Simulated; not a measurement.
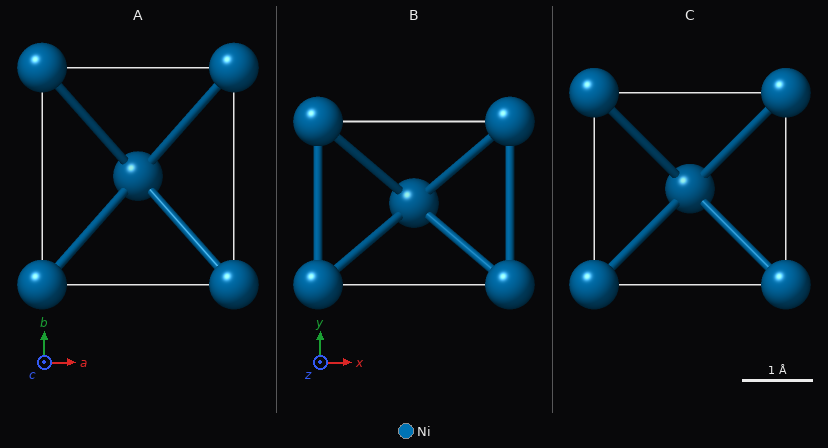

Solid Ni (Im-3m): the cell is strained along y alone, with the atoms kept at their fractional coordinates. x, y and z are the Cartesian axes of the input. A ball-and-stick model of the conventional cell (2 times the calculation's cell), seen along the c axis. Lengths and directions refer to the drawn axes.

Computed with DFT PBEsol, scalar-relativistic, plane waves, PAW. Set-up: plane-wave cutoff 420 eV; k-point mesh 24 × 24 × 24; occupations gaussian; smearing width 0.15 eV; collinear spin. Energies (free energies at the smearing named) are counted from the cell as listed in its source, which wasn't relaxed.

Q: Order these geometries by energy, lowest first.

A: Lowest first: C (the strain 0.00, 0.0 meV/atom), A (the strain 0.1312, 91.8 meV/atom), B (the strain −0.15, 180.0 meV/atom). Over the whole scan: of the computed points the lowest is at the strain 0.00, 0.0 meV/atom. At the ends of the scan the energy is 180.0 meV/atom (−0.15) and 114.1 meV/atom (0.15). The unrelaxed reference is under a pressure of −2.7 GPa, which tilts the curve. The distortion takes the space group from Im-3m to I4/mmm. At the strain −0.15 the cell of the drawing goes b 2.767 → 2.352 Å.

Run times: 10 of the runs behind this (PBEsol single point) needed 21 to 43 s of wall time each (median 34 s), on one thread of Intel Xeon at 2.7 GHz. Launch command: `dft run input.yaml --threads 1 --pin off --max-ram 2560MiB --backend cpu --events-out ev --progress --plain --runs-dir out`. The hosts were shared, so the times are rough. The program was a development build.
